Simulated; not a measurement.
This input was run:

```
crystal:
  lattice:
    - [1.4677011237, 0.8473776389, 4.3644587724]
    - [-1.4677011237, 0.8473776389, 4.3644587724]
    - [0.0, -1.6947552778, 4.3644587724]
  atoms:
    - { symbol: Li, position: [0.0, 0.0, 0.0] }
    - { symbol: H, position: [0.5, 0.5, 0.5] }
    - { symbol: F, position: [0.4133992835, 0.4133992835, 0.4133992835] }
    - { symbol: F, position: [0.5866007165, 0.5866007165, 0.5866007165] }
kpoints:
  mp_grid: { grid: [10, 10, 10] }
  band_path:
    path:
      - [[0.0, 0.0, 0.0], [0.5, 0.5, 0.5], [0.8082027859169, 0.1917972140831, 0.5]]
      - [[0.5, -0.1917972140831, 0.1917972140831], [0.5, -8.493079996543e-17, -1.022818344779e-16], [0.0, 0.0, 0.0], [0.3458986070416, -0.3458986070416, 8.883180081543e-18]]
      - [[0.6541013929584, 4.876569407348e-17, 0.3458986070416], [0.5, 1.573871845169e-16, 0.5], [0.0, 0.0, 0.0]]
    npoints: 10
hamiltonian:
  xc: pbe
scf:
  occupations: { method: fermi_dirac, width: 0.02 }
  n_extra_bands: 5
output:
  forces: true
  stress: true
  eigenvalues: true
```

System: LiHF₂, space group R-3m (No. 166), 4 atoms in the primitive cell, relaxed with r2SCAN+rVV10.

Level of theory: PBE, built-in PAW set, no spin polarisation, no spin-orbit coupling, 10×10×10 k mesh, 420 eV cutoff, Fermi-Dirac smearing of 0.02 eV.

What will the band structure and density of states look like? The path is Γ–T–H2|H0–L–Γ–S0|S2–F–Γ.

The material is gapped. The gap along this path is 8.46 eV and indirect, from the valence-band top at T to the conduction-band bottom at Γ; the smallest direct gap is 8.66 eV, at Γ. Two bands meet at the valence-band top at T: it is doubly degenerate (spin aside). The direct gaps are 8.66 eV at Γ, 12.42 eV at L and 9.44 eV at T. Within the window shown, the tallest peak of the filled states lies 0.5 eV under the valence-band top, at about 5.9 states per eV and cell.

LDA, GGA and most meta-GGA functionals understate gaps. The cell is at 5 GPa in this functional. The cell comes from a database of computed structures, and whether it is the stable form of this composition wasn't checked. In reduced coordinates of the cell that was run, L is (0.5, 0, 0) and F is (0.5, 0.5, 0).

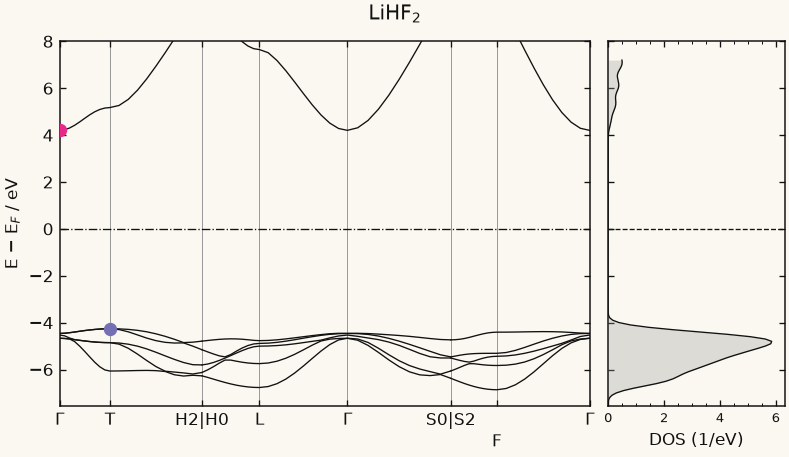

Band structure and density of states. Energies are counted from the Fermi level. The DOS curve is built from the levels of the k mesh with Gaussians 0.55 eV wide, which also blur the band edges; ripples of that width can come from the mesh.

The PBE band structure behind this (4 atoms in its input) took 3.8 s (wall time) on 2 threads of Arm Neoverse N1. Launch command: `dft run input.yaml --threads 2 --pin off --max-ram 2211MiB --backend cpu --events-out ev --progress --plain --runs-dir out`. The host was shared, and the program was a development build.
